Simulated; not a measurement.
**TiRh: densities and their changes**

Space group P4/mmm.

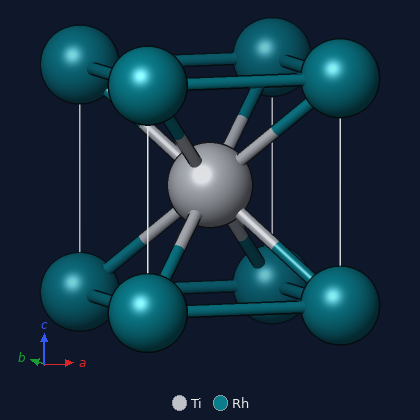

The conventional cell.

Input file:

```
crystal:
  lattice:
    - [2.988, 0.0, 0.0]
    - [0.0, 2.988, 0.0]
    - [0.0, 0.0, 3.35]
  atoms:
    - { symbol: Ti, position: [0.5, 0.5, 0.5] }
    - { symbol: Rh, position: [0.0, 0.0, 0.0] }
basis:
  ecutwfc: 420
  fft_grid_basis: typed
kpoints:
  mp_grid: { grid: [12, 12, 10] }
hamiltonian:
  xc: pbe
  pseudopotentials: { kind: paw }
scf:
  occupations: { method: gaussian, width: 0.05 }
output:
  forces: true
  stress: true
  eigenvalues: true
  bader: true
  write_density: true
  volumetric_format: npy
  elf: true
```

Run with:

```sh
dft run input.yaml --threads 1 --pin off --max-ram 2560MiB --backend cpu --events-out ev --progress --plain --runs-dir out
```

The picture shows the conventional cell (a = 2.99 Å, b = 2.99 Å, c = 3.35 Å, α = 90.00°, β = 90.00°, γ = 90.00°).

Computed with DFT PBE, scalar-relativistic, plane waves, PAW.

Core electrons are frozen (PAW), so the maps are meaningful between the atoms, not at the nuclei.

### 1. Bonding charge

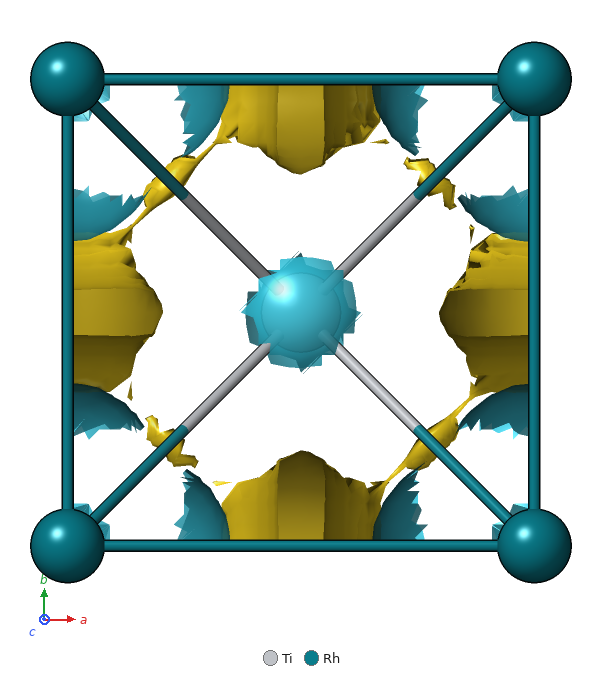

Deformation density (self-consistent density less superposed neutral spherical atoms): yellow surfaces at +0.04 and cyan ones at −0.04 e/Å³, in the conventional cell seen along the c axis (the regions close to the nuclei are left out). Cores are masked to 1.0 Å (Ti) and 0.9 Å (Rh).

> Describe the bonding charge.

Rh–Ti (2.70 Å): Δρ is +0.04 e/Å³ at the midpoint. Ti–Ti (2.99 Å): Δρ is about zero at the midpoint. Rh–Rh (2.99 Å): Δρ is +0.04 e/Å³ at the midpoint. Over the whole cell, outside the masked cores, the largest gain, 0.05 e/Å³, lies 1.6 Å from a rhodium nucleus and 1.9 Å from a titanium one, and the largest loss lies at the edge of the masked core of Rh. In all about 0.26 e an atom is rearranged against the free atoms.

### 2. States by energy

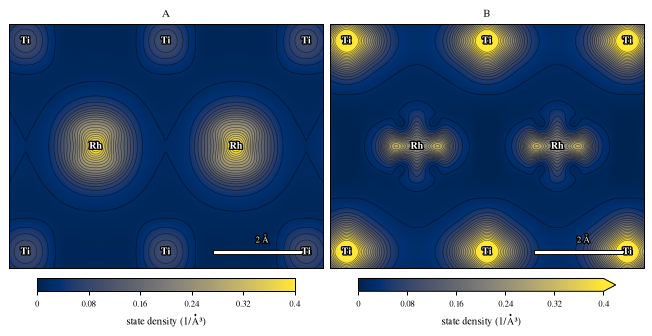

TiRh: densities of the states in two energy windows, on the (101) plane of the conventional cell.

> Match the panels to the energy ranges (zero at the Fermi level): −5.0 to −2.5 eV and −0.25 to +0.25 eV.

Panel A: −5.0 to −2.5 eV, the middle third of the occupied valence band, mainly Rh 4d (75 %) and Ti 3d (15 %).
Panel B: −0.25 to +0.25 eV, the states at the Fermi level, mainly Ti 3d (70 %) and Rh 4d (25 %).
The characters are Löwdin shares on a minimal set of atomic orbitals.

### 3. Change of volume

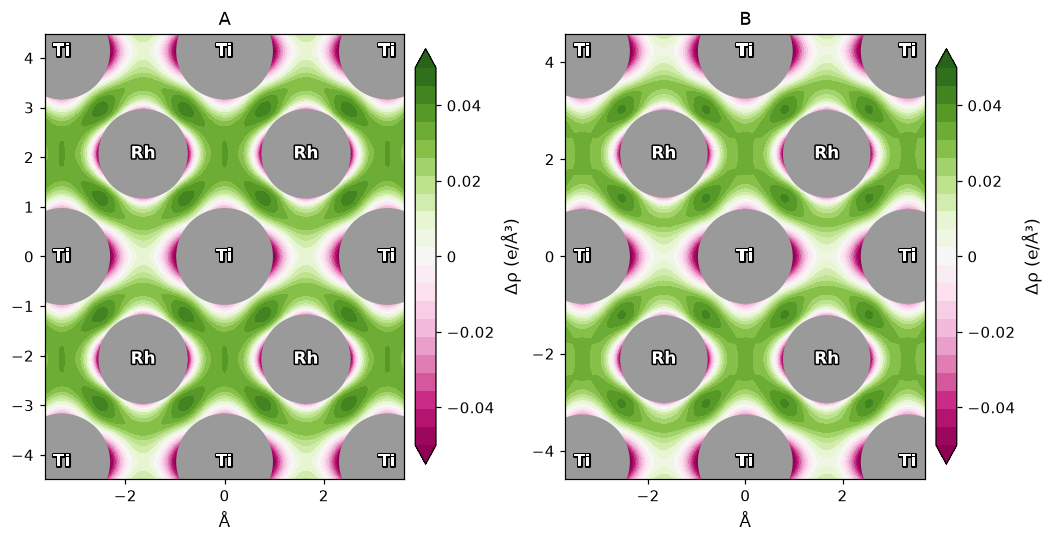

TiRh: deformation density on the (11̄0) plane of the conventional cell at two volumes, with the same fractional coordinates and one colour scale. Grey discs cover the cores. Panel A has 94 % of the volume of panel B.

> What changes between the database cell and the scaled one?

From B to A, Rh–Ti goes from 2.70 to 2.64 Å, and Δρ at its midpoint stays at +0.04 e/Å³. The pressure is 0 GPa in B and 14 GPa in A. The rearranged charge is 0.26 e an atom in B and 0.26 e in A.

### 4. Moving an atom

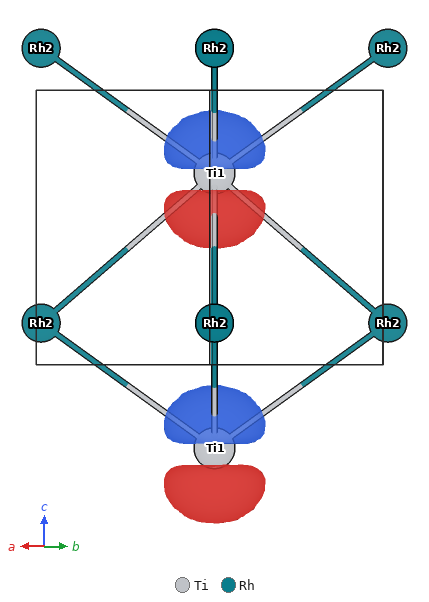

TiRh: one atom of the 2-atom cell (and its periodic copies) was moved a little. Density after less density before, blue at +0.8 and red at −0.8 e/Å³, seen along [110]; cell a = 2.99 Å, b = 2.99 Å, c = 3.35 Å, α = 90.00°, β = 90.00°, γ = 90.00°. The lobes lie largely inside the PAW sphere, where the density is a smoothed one.

> Which atom moved, and which way?

Ti1 moved towards the blue lobe, upwards in the picture. In the run the shift was 0.15 Å along [0 0 1] in the axes of the cell drawn.

> How much does the computed force on the atom change?

The force on it changes by 0.69 eV/Å along the move, against it: a stiffness of about 4.6 eV/Å² for this sublattice shift.

### 5. Putting it together

The two pressures give a mean stiffness −ΔP/Δln V of about 220 GPa over this range, with the atoms held at their fractional positions.

Run times: 13 s (base cell), 4.3 s (state densities), 13 s (scaled cell) and 16 s (moved atom), on 1 thread of Arm Neoverse V2, with other jobs on the host.
